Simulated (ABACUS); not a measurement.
# Electronic-structure run of W

System: W (Im-3m, 1 atom in the cell).
Method: Kohn-Sham DFT of a periodic cell, PW91, PseudoDojo NC SR 0.5 PBE stringent, no spin polarisation (ABACUS 3.10.1).

The structure derives from an entry of the Crystallography Open Database. It belongs to a series of runs on one base structure; here: bands on the converged density.

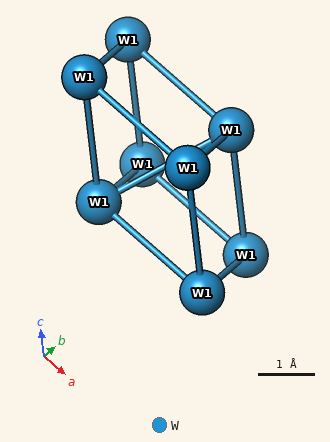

The structure (ball-and-stick view of the cell of the calculation, seen slightly off an axis; atoms are numbered from 1 in the order of the input). Near neighbours in the crystal (not all of them lie inside the picture): W has 8 W at 2.74 Å.

Input
```
INPUT_PARAMETERS
suffix              W
calculation         nscf
basis_type          pw
pseudo_dir          ./
symmetry            -1
dft_functional      GGA_X_PW91+GGA_C_PW91
ecutwfc             74.0
pseudo_rcut         10
nspin               1
nbands              17
ks_solver           dav
smearing_method     fd
smearing_sigma      0.00367493
scf_thr             1e-08
scf_nmax            100
mixing_type         broyden
mixing_beta         0.7
init_chg            file
pw_diag_thr         1e-07
out_band            1
kpar                4
```

File STRU
```
ATOMIC_SPECIES
W 183.8400 W.upf

LATTICE_CONSTANT
1.8897261246

LATTICE_VECTORS
-1.5823450000 1.5823450000 1.5823450000
1.5823450000 -1.5823450000 1.5823450000
1.5823450000 1.5823450000 -1.5823450000

ATOMIC_POSITIONS
Direct

W
0.0
1
0.0000000000 0.0000000000 0.0000000000 1 1 1
```

File KPT
```
K_POINTS
8
Line
0.00000000 0.00000000 0.00000000 10 // G
0.50000000 -0.50000000 0.50000000 10 // H
0.00000000 0.00000000 0.50000000 10 // N
0.00000000 0.00000000 0.00000000 10 // G
0.25000000 0.25000000 0.25000000 10 // P
0.50000000 -0.50000000 0.50000000 1 // H
0.25000000 0.25000000 0.25000000 10 // P
0.00000000 0.00000000 0.50000000 1 // N
```

Hardware: 4 threads of AMD EPYC (Zen 3), 192 GiB of memory available, shared host.

Command:
```bash
OMP_NUM_THREADS=1 mpirun -np 4 abacus > log
```

Output
```
ABACUS v3.10.1

               Atomic-orbital Based Ab-initio Computation at UStc

 ------------------------------------------------------------------------------------

 READING GENERAL INFORMATION
                           global_out_dir = OUT.W/
                           global_in_card = INPUT
                               pseudo_dir = ./
                              orbital_dir =
                                    DSIZE = 4
                                    GSIZE = 1

 READING UNITCELL INFORMATION
                                    ntype = 1
                  lattice constant (Bohr) = 1.88973
              lattice constant (Angstrom) = 1

 READING ATOM TYPE 1
                               atom label = W
                      L=0, number of zeta = 1
                      L=1, number of zeta = 1
                      L=2, number of zeta = 1
             number of atom for this type = 1

                        TOTAL ATOM NUMBER = 1
DIRECT COORDINATES
    atom                   x                   y                   z     mag                  vx                  vy                  vz
taud_W1            0.0000000000        0.0000000000        0.0000000000  0.0000        0.0000000000        0.0000000000        0.0000000000

                          Volume (Bohr^3) = 106.945
                             Volume (A^3) = 15.8476

 Lattice vectors: (Cartesian coordinate: in unit of a_0)
             -1.58234            +1.58234            +1.58234
             +1.58234            -1.58234            +1.58234
             +1.58234            +1.58234            -1.58234
 Reciprocal vectors: (Cartesian coordinate: in unit of 2 pi/a_0)
                   +0           +0.315987           +0.315987
            +0.315987                  +0           +0.315987
            +0.315987           +0.315987                  +0
 The esolver type has been set to : ksdft_pw

                PAO radial cut off (Bohr) = 10

 Read in pseudopotential file is W.upf
                     pseudopotential type = NC
          exchange-correlation functional = PBE
                 nonlocal core correction = 1
                        valence electrons = 14
                                     lmax = 3
                           number of zeta = 4
                     number of projectors = 8
                           L of projector = 0
                           L of projector = 0
                           L of projector = 1
                           L of projector = 1
                           L of projector = 2
                           L of projector = 2
                           L of projector = 3
                           L of projector = 3
 XC functional updated to : GGA_X_PW91+GGA_C_PW91
          exchange-correlation functional = GGA_X_PW91+GGA_C_PW91
     initial pseudo atomic orbital number = 10

 SETUP THE ELECTRONS NUMBER
             electron number of element W = 14
       total electron number of element W = 14
            AUTOSET number of electrons:  = 14
                           occupied bands = 7
                                   NBANDS = 17
                                   NLOCAL = 9

%%%%%%%%%%%%%%%%%%%%%%%%%%%%%%%%%%%%%%%%%%%%%%%%%%%%%%%%%%%%%%%%%%%%%%%%%%%%%%%%%%%%%%%%%%%%%%%%%%%%%%%%%%
 Warning: the number of valence electrons in pseudopotential > 6 for W: [Xe] 4f14 5d4 6s2
 Pseudopotentials with additional electrons can yield (more) accurate outcomes, but may be less efficient.
 If you're confident that your chosen pseudopotential is appropriate, you can safely ignore this warning.
%%%%%%%%%%%%%%%%%%%%%%%%%%%%%%%%%%%%%%%%%%%%%%%%%%%%%%%%%%%%%%%%%%%%%%%%%%%%%%%%%%%%%%%%%%%%%%%%%%%%%%%%%%

 SETUP THE PLANE WAVE BASIS
 energy cutoff for charge/potential (unit:Ry) = 296
            fft grid for charge/potential = [ 30, 30, 30 ]
                        fft grid division = [ 1, 1, 1 ]
        big fft grid for charge/potential = [ 30, 30, 30 ]
                                     nbxx = 27000
                                     nrxx = 27000

 SETUP PLANE WAVES FOR CHARGE/POTENTIAL
                    number of plane waves = 9213
                         number of sticks = 603

 PARALLEL PW FOR CHARGE/POTENTIAL
     PROC   COLUMNS(POT)             PW
        1            603           9213
 --------------- sum -------------------
        1            603           9213
                            number of |g| = 125
                                  max |g| = 26.7592
                                  min |g| = 0

----------- Double Check Mixing Parameters Begin ------------
mixing_type: broyden
mixing_beta: 0.7
mixing_gg0: 1
mixing_gg0_min: 0.1
mixing_ndim: 8
----------- Double Check Mixing Parameters End ------------

 SETUP K-POINTS
                                    nspin = 1
                                   nkstot = 62
K-POINTS DIRECT COORDINATES
 KPOINTS    DIRECT_X    DIRECT_Y    DIRECT_Z  WEIGHT
       1  0.00000000  0.00000000  0.00000000  1.0000
       2  0.05000000 -0.05000000  0.05000000  1.0000
       3  0.10000000 -0.10000000  0.10000000  1.0000
       4  0.15000000 -0.15000000  0.15000000  1.0000
       5  0.20000000 -0.20000000  0.20000000  1.0000
       6  0.25000000 -0.25000000  0.25000000  1.0000
       7  0.30000000 -0.30000000  0.30000000  1.0000
       8  0.35000000 -0.35000000  0.35000000  1.0000
       9  0.40000000 -0.40000000  0.40000000  1.0000
      10  0.45000000 -0.45000000  0.45000000  1.0000
      11  0.50000000 -0.50000000  0.50000000  1.0000
      12  0.45000000 -0.45000000  0.50000000  1.0000
      13  0.40000000 -0.40000000  0.50000000  1.0000
      14  0.35000000 -0.35000000  0.50000000  1.0000
      15  0.30000000 -0.30000000  0.50000000  1.0000
      16  0.25000000 -0.25000000  0.50000000  1.0000
      17  0.20000000 -0.20000000  0.50000000  1.0000
      18  0.15000000 -0.15000000  0.50000000  1.0000
      19  0.10000000 -0.10000000  0.50000000  1.0000
      20  0.05000000 -0.05000000  0.50000000  1.0000
      21  0.00000000  0.00000000  0.50000000  1.0000
      22  0.00000000  0.00000000  0.45000000  1.0000
      23  0.00000000  0.00000000  0.40000000  1.0000
      24  0.00000000  0.00000000  0.35000000  1.0000
      25  0.00000000  0.00000000  0.30000000  1.0000
      26  0.00000000  0.00000000  0.25000000  1.0000
      27  0.00000000  0.00000000  0.20000000  1.0000
      28  0.00000000  0.00000000  0.15000000  1.0000
      29  0.00000000  0.00000000  0.10000000  1.0000
      30  0.00000000  0.00000000  0.05000000  1.0000
[... 32 further k points ...]

           k-point number in this process = 16
       minimum distributed K point number = 15

[... K-POINTS CARTESIAN COORDINATES: 16 rows ...]

[... K-POINTS DIRECT COORDINATES: 16 rows ...]

 SETUP PLANE WAVES FOR WAVE FUNCTIONS
     energy cutoff for wavefunc (unit:Ry) = 74
              fft grid for wave functions = [ 30, 30, 30 ]
                    number of plane waves = 1601
                         number of sticks = 181

 PARALLEL PW FOR WAVE FUNCTIONS
     PROC   COLUMNS(POT)             PW
        1            181           1601
 --------------- sum -------------------
        1            181           1601

 SETUP NONLOCAL PSEUDOPOTENTIALS IN PLANE WAVE BASIS
 W non-local projectors:
 projector 1 L=0
 projector 2 L=0
 projector 3 L=1
 projector 4 L=1
 projector 5 L=2
 projector 6 L=2
 projector 7 L=3
 projector 8 L=3
      TOTAL NUMBER OF NONLOCAL PROJECTORS = 32

 Init Non-Local PseudoPotential table :
 Init Non-Local-Pseudopotential done.

                                     npwx = 1168

 Make real space PAO into reciprocal space.
       max mesh points in Pseudopotential = 1001
     dq(describe PAO in reciprocal space) = 0.01
                                    max q = 1037

 number of pseudo atomic orbitals for W is 4
WARNING: norm of atomic wavefunction # 3 of atomic type W is 0.999981, renormalized
WARNING: norm of atomic wavefunction # 4 of atomic type W is 0.99991, renormalized

 -------------------------------------------
 NONSELF-CONSISTENT
 -------------------------------------------
                                 init_chg = file
 try to read charge from file
 Read in the charge density: OUT.W//W-CHARGE-DENSITY.restart

 PW ALGORITHM --------------- ION=   1  ELEC=   1--------------------------------
 k(1/62) Iter steps (avg)=15 threshold=1e-07
 k(2/62) Iter steps (avg)=19 threshold=1e-07
 k(3/62) Iter steps (avg)=15 threshold=1e-07
 k(4/62) Iter steps (avg)=17 threshold=1e-07
 k(5/62) Iter steps (avg)=22 threshold=1e-07
 k(6/62) Iter steps (avg)=20 threshold=1e-07
 k(7/62) Iter steps (avg)=15 threshold=1e-07
 k(8/62) Iter steps (avg)=13 threshold=1e-07
 k(9/62) Iter steps (avg)=17 threshold=1e-07
 k(10/62) Iter steps (avg)=21 threshold=1e-07
 k(11/62) Iter steps (avg)=18 threshold=1e-07
 k(12/62) Iter steps (avg)=22 threshold=1e-07
 k(13/62) Iter steps (avg)=20 threshold=1e-07
 k(14/62) Iter steps (avg)=16 threshold=1e-07
 k(15/62) Iter steps (avg)=15 threshold=1e-07
 k(16/62) Iter steps (avg)=15 threshold=1e-07
[... levels at 16 k points of this process ...]

 Density error is 0.00000000000
                          Error Threshold = 1.00000000000e-07
----------------------------------------------------------
     Energy           Rydberg                 eV
----------------------------------------------------------
 E_KohnSham     -151.8598081636      -2066.1586882112
 E_KS(sigma->0) -151.8596200356      -2066.1561285997
 E_Harris       -151.8598081636      -2066.1586882112
 E_band         -6.1560863101        -83.7578511968
 E_one_elec     -15.3369632698       -208.6700904858
 E_Hartree      16.0362358267        218.1841817152
 E_xc           -33.2874065789       -452.8984011154
 E_Ewald        -119.2712978858      -1622.7692591022
 E_entropy(-TS) -0.0003762558        -0.0051192230
 E_descf        0.0000000000         0.0000000000
 E_exx          0.0000000000         0.0000000000
 E_Fermi        1.6767301066         22.8130834576
----------------------------------------------------------

 charge density convergence is achieved
 final etot is -2066.1586882 eV
 EFERMI = 22.813083458 eV

 STATE ENERGY(eV) AND OCCUPATIONS    NSPIN == 1
 1/16 kpoint (Cartesian) = 0.0000 0.0000 0.0000 (1157 pws)
       1       -51.6836      0.0322581
       2       -15.2450      0.0322581
       3       -15.2450      0.0322581
       4       -15.2450      0.0322581
       5        12.9123      0.0322581
       6        21.2471      0.0322581
       7        21.2471      0.0322581
       8        21.2471      0.0322581
       9        24.7437    5.48816e-19
      10        24.7437    5.48816e-19
      11        37.0722        0.00000
      12        37.0722        0.00000
      13        37.0722        0.00000
      14        49.3261        0.00000
      15        49.3261        0.00000
      16        51.9006        0.00000
      17        51.9006        0.00000

 2/16 kpoint (Cartesian) = 0.0000 0.031599 0.0000 (1153 pws)
       1       -51.6771      0.0322581
       2       -15.2918      0.0322581
       3       -15.2664      0.0322581
       4       -15.2664      0.0322581
       5        13.1552      0.0322581
       6        21.2245      0.0322581
       7        21.2245      0.0322581
       8        21.3590      0.0322581
       9        24.3745    8.83530e-16
      10        24.8716    4.25562e-20
      11        37.4738        0.00000
      12        37.4764        0.00000
      13        37.4764        0.00000
      14        46.5293        0.00000
      15        49.6574        0.00000
      16        51.6950        0.00000
      17        51.6950        0.00000

 3/16 kpoint (Cartesian) = 0.0000 0.063197 0.0000 (1140 pws)
       1       -51.6584      0.0322581
       2       -15.4194      0.0322581
       3       -15.3286      0.0322581
       4       -15.3286      0.0322581
       5        13.8525      0.0322581
       6        21.1957      0.0322581
       7        21.1957      0.0322581
       8        21.6912      0.0322581
       9        23.4265    1.51570e-07
      10        25.2207    3.94725e-23
      11        38.4964        0.00000
      12        38.6302        0.00000
      13        38.6302        0.00000
      14        42.8499        0.00000
      15        50.6678        0.00000
      16        50.8942        0.00000
      17        50.8942        0.00000

 4/16 kpoint (Cartesian) = 0.0000 0.094796 0.0000 (1152 pws)
       1       -51.6300      0.0322581
       2       -15.5952      0.0322581
       3       -15.4263      0.0322581
       4       -15.4263      0.0322581
       5        14.9105      0.0322581
       6        21.2513      0.0322581
       7        21.2513      0.0322581
       8        22.1966      0.0322579
       9        22.2323      0.0322578
      10        25.6683    5.11369e-27
      11        39.7059        0.00000
      12        39.7961        0.00000
      13        40.3532        0.00000
      14        40.3532        0.00000
      15        49.2667        0.00000
      16        49.2667        0.00000
      17        52.3838        0.00000

 5/16 kpoint (Cartesian) = 0.0000 0.12639 0.0000 (1156 pws)
       1       -51.5953      0.0322581
       2       -15.7797      0.0322581
       3       -15.5506      0.0322581
       4       -15.5506      0.0322581
       5        16.1650      0.0322581
       6        20.9125      0.0322581
       7        21.4855      0.0322581
       8        21.4855      0.0322581
       9        22.9615     0.00157612
      10        25.9775    1.05493e-29
      11        37.6188        0.00000
      12        41.1195        0.00000
      13        42.1272        0.00000
      14        42.1272        0.00000
      15        47.3930        0.00000
      16        47.3930        0.00000
      17        54.7912        0.00000

 6/16 kpoint (Cartesian) = 0.0000 0.15799 0.0000 (1136 pws)
       1       -51.5583      0.0322581
       2       -15.9387      0.0322581
       3       -15.6897      0.0322581
       4       -15.6897      0.0322581
       5        17.3415      0.0322581
       6        19.7091      0.0322581
       7        21.9680      0.0322581
       8        21.9680      0.0322581
       9        23.8452    3.49780e-11
      10        25.9830    9.43818e-30
      11        37.0088        0.00000
      12        41.9392        0.00000
      13        41.9392        0.00000
      14        42.3494        0.00000
      15        47.5888        0.00000
      16        47.5888        0.00000
      17        53.1214        0.00000

[... levels at 10 further k points ...]

 --------------------------------------------
 !FINAL_ETOT_IS -2066.158688211205 eV
 --------------------------------------------

 Output bands in file: OUT.W/BANDS_1.dat
```

Standard output
```
ABACUS v3.10.1

               Atomic-orbital Based Ab-initio Computation at UStc

 dft_functional readin is: GGA_X_PW91+GGA_C_PW91
 dft_functional in pseudopot file is: PBE
 Please make sure this is what you need

%%%%%%%%%%%%%%%%%%%%%%%%%%%%%%%%%%%%%%%%%%%%%%%%%%%%%%%%%%%%%%%%%%%%%%%%%%%%%%%%%%%%%%%%%%%%%%%%%%%%%%%%%
 Warning: the number of valence electrons in pseudopotential > 6 for W: [Xe] 4f14 5d4 6s2
 Pseudopotentials with additional electrons can yield (more) accurate outcomes, but may be less efficient.
 If you're confident that your chosen pseudopotential is appropriate, you can safely ignore this warning.
%%%%%%%%%%%%%%%%%%%%%%%%%%%%%%%%%%%%%%%%%%%%%%%%%%%%%%%%%%%%%%%%%%%%%%%%%%%%%%%%%%%%%%%%%%%%%%%%%%%%%%%%%

 UNIFORM GRID DIM        : 30 * 30 * 30
 UNIFORM GRID DIM(BIG)   : 30 * 30 * 30
func,idGGA_X_PW91 109
func,idGGA_C_PW91 134
 ---------------------------------------------------------
 ---------------------------------------------------------
 SPIN    KPOINTS         PROCESSORS  THREADS
 1       62              4           4
 ---------------------------------------------------------
 Use plane wave basis
 ---------------------------------------------------------
 ELEMENT NATOM       XC
 W       1
 ---------------------------------------------------------
 Initial plane wave basis and FFT box
 ---------------------------------------------------------
 -------------------------------------------
 NONSELF-CONSISTENT :
 -------------------------------------------
 START CHARGE      : file
 ITER       ETOT/eV          EDIFF/eV         DRHO     TIME/s
 DA1     -2.06615869e+03   0.00000000e+00   0.0000e+00   2.17
```

Results in brief

- outcome: converged
- space group (tolerance 0.01 Å): Im-3m (229)
- electrons treated: 14
- Fermi energy of the self-consistent step: 22.645 eV
- wall time: 3.7 s (CPU time 11 s)
- peak memory: 0.36 GiB

Spin–orbit coupling is left out, which matters for W.
